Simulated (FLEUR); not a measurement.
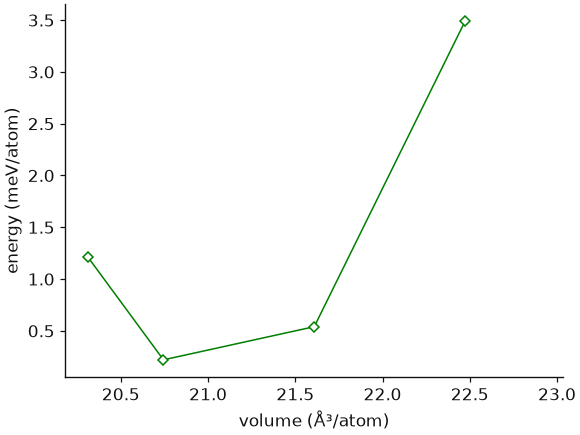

The picture above shows the energy against volume for Li, space group Im-3m (No. 229).

Structure:
```
Li
1.0
    -1.75465    1.75465    1.75465
     1.75465   -1.75465    1.75465
     1.75465    1.75465   -1.75465
Li
1
Cartesian
  0.0000 0.0000 0.0000
```

How it was computed, with FLEUR MaX-R8.1 (later development tree): all-electron LAPW DFT, no spin polarisation; energies at scaled volumes of the given cell, shape and fractions fixed, counted from the fit's minimum, third-order Birch-Murnaghan fit. Level: RPBE.

```tsv
setting	value
k mesh	11×11×11
occupations	Fermi–Dirac
smearing width	0.02 eV
potentials	all electron
program settings	basis FLAPW, kmax 4.5 1/bohr
```

The point at volume 22.91 Å³/atom is left out of the plot. What does the calculation give there?

| volume (Å³/atom) | energy (meV/atom) |
| --- | --- |
| 22.91 | 5.83 |
